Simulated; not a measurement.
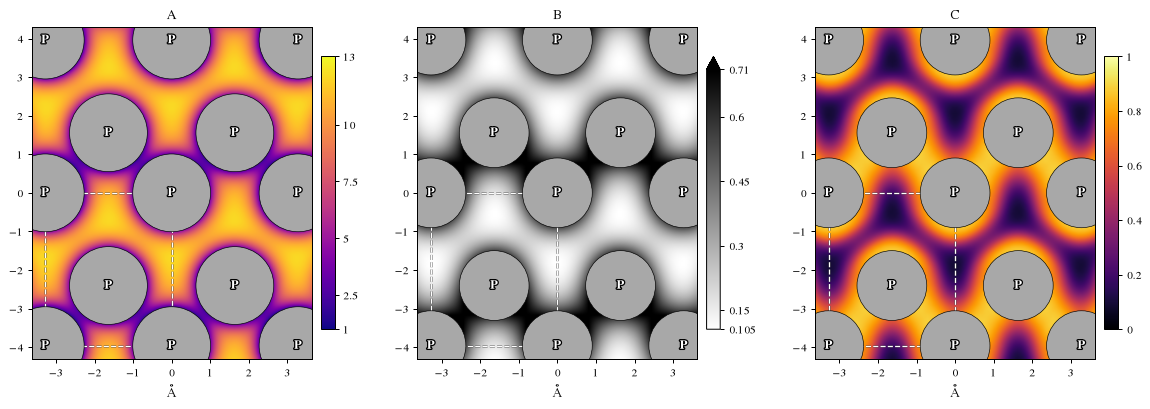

P: 3 fields on the (010) plane of the conventional cell, with unlabelled colour scales. Grey discs cover the atomic cores.

Space group Imma; a cell that goes back to a database of computed crystals (as listed there, or changed since), not necessarily the ambient phase.

These are results of an electronic-structure code, DFT LDA, scalar-relativistic, plane waves, PAW, not measurements.

Which field does each panel show? The fields are: electron localisation function, electrostatic potential energy of an electron and valence pseudo-density.

Panel A: electrostatic potential energy of an electron (low next to the atoms, rising into the space between them). Panel B: valence pseudo-density. Panel C: electron localisation function. From the grid: P–P (2.26 Å): the density is about 0.71 e/Å³ at the midpoint; the ELF peaks at about 0.90 between the atoms.

Timing: the LDA single point behind this (2 atoms in its input) took 48 s of wall time on one thread of Intel Xeon Platinum 8259CL (Skylake/Cascade Lake), with a peak memory of 0.91 GiB. The host was shared, and the program was a development build.
